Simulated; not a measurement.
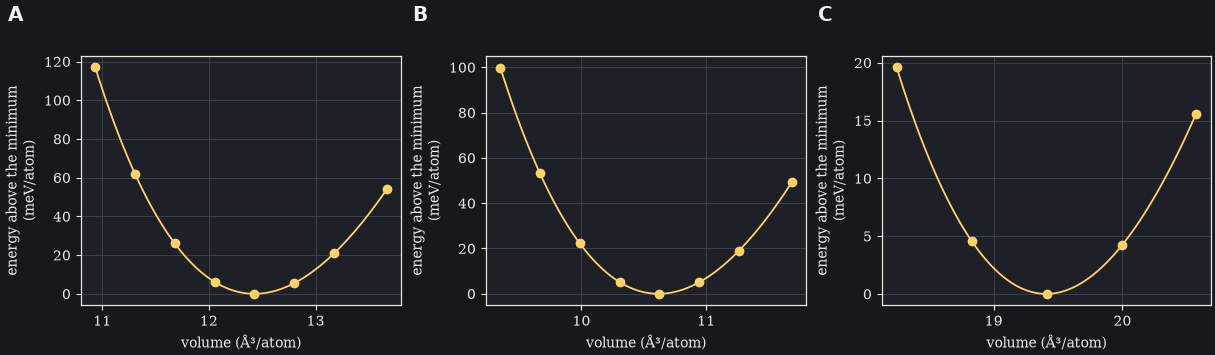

Each panel shows the energy above the minimum against volume for one of these solids: Ti₃AlC₂, P6_3/mmc (No. 194); Ti₃O₅, C2/m (No. 12); ZnCu₂SnS₄, I-4 (No. 82).

How it was computed, with an electronic-structure code: third-order Birch-Murnaghan fit to density functional energies at scaled volumes of the given relaxed cell, shape and atoms relaxed at each volume (as far as symmetry leaves them free); energies count from the fitted minimum; plane waves with PAW datasets, Γ-centred k mesh. Level: PBEsol, no spin polarisation.

**Which panel belongs to which solid?**

A is Ti₃AlC₂ (energy above the minimum from −0.1 meV/atom to 117.0 meV/atom, V0 12.43 Å³/atom, B0 166 GPa); B is Ti₃O₅ (energy above the minimum from −0.1 meV/atom to 99.9 meV/atom, V0 10.62 Å³/atom, B0 172 GPa); C is ZnCu₂SnS₄ (energy above the minimum from 0.0 meV/atom to 19.6 meV/atom, V0 19.41 Å³/atom, B0 80 GPa).

For Ti₃O₅, limits of the calculation: no spin polarisation, a magnetic state may lie lower.

For ZnCu₂SnS₄, limits of the calculation: a crossing between the sampled k points may be missed.

Time and hardware: 21 of the runs behind this (inputs of 8 to 16 atoms) took 15 s to 5.8 min of wall time each (median 80 s), on 2 to 4 threads of various AMD EPYC and Intel Xeon processors. The hosts were shared, so the times are rough. The program was a development build.
